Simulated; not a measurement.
CoO

```yaml
crystal:
  lattice:
    - [3.19765, 0.00000, 0.00000]
    - [-1.59882, 2.76924, 0.00000]
    - [0.00000, 0.00000, 5.22871]
  atoms:
    - { symbol: Co, position: [0.00000, 0.00000, 0.00347] }
    - { symbol: Co, position: [0.33333, 0.66667, 0.50336] }
    - { symbol: O, position: [0.00000, 0.00000, 0.37161] }
    - { symbol: O, position: [0.33333, 0.66667, 0.87156] }
```

Space group P6₃mc; a structure from a database of computed crystals, not necessarily the ambient phase; computed pressure about −10 GPa in this cell; spin-polarised.

All numbers below come from an electronic-structure code, DFT PBEsol, scalar-relativistic, plane waves, PAW.

The density is the valence pseudo-density of a PAW calculation; it isn't the true density close to the nuclei.

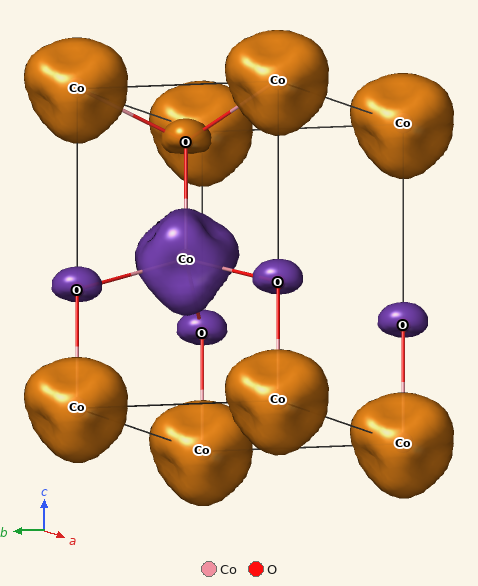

Figure 1. Isosurfaces of the spin density at +0.2 (orange) and −0.2 e/Å³ (purple), seen at an oblique angle. Sticks mark near contacts.

Where is the spin, and how is it ordered?

Answer. The spin density sits on Co: +2.1 μB and −2.1 μB in one cell of 4 atoms, with smaller moments on other sites: O (±0.16 μB): antiferromagnetic in this solution, which needn't be the ground state, with some nearest magnetic neighbours parallel and some opposed. The cell of the calculation (4 atoms) carries 0.0 μB of net spin moment.

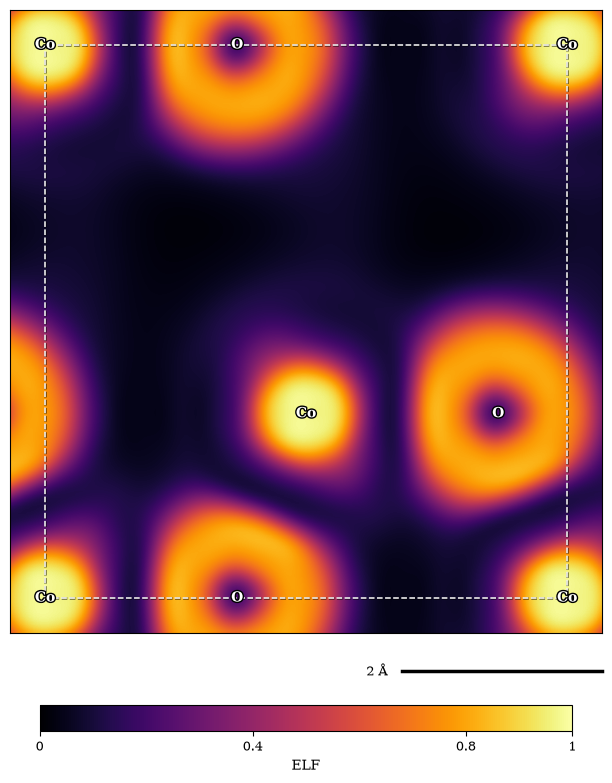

Figure 2. Electron localisation function on the (110) plane of the cell of the magnetic structure.

Describe what can be read from this map.

Answer. The section cuts through Co and O sites.
Co–O (1.92 Å): the ELF peaks at about 0.85 in the valence shell of O, 0.6 Å from its nucleus, and is about 0.20 at the midpoint: no localised pair shows between them.
Co–O (1.97 Å): the ELF peaks at about 0.85 in the valence shell of O, 0.6 Å from its nucleus, and is about 0.20 at the midpoint (no localised pair shows between them).
The features right at Co lie inside the PAW spheres, where the map follows smoothed inner orbitals and isn't to be read closely.

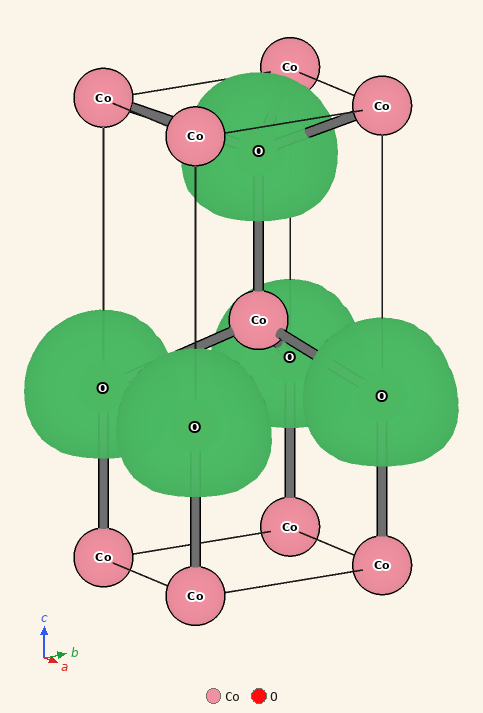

Figure 3. Isosurface of the ELF at 0.6 (green), seen slightly off an axis. Core shells and regions of very low density are left out. Sticks mark near contacts.

Describe the localisation domains.

Answer. The surface consists of two regions wrapped around O (the valence shell of each), counted in one cell of 4 atoms. Regions shared between cells count once.

Does the calculation give a band gap?

Answer. It has no gap at the Fermi level in this calculation; for some compounds with open d or f shells that is a failure of the functional, or of the magnetic order tried, and not a property.

Cost: a run of the PBEsol single point behind this (4 atoms in its input) took 1.7 min (wall time) on one thread of Intel Xeon Platinum 8488C (Sapphire Rapids), with a peak memory of 0.81 GiB. The command was `dft run input.yaml --threads 1 --pin off --max-ram 2560MiB --backend cpu --events-out ev --progress --plain --runs-dir out`. The host was shared, so the time is rough. The program was a development build.
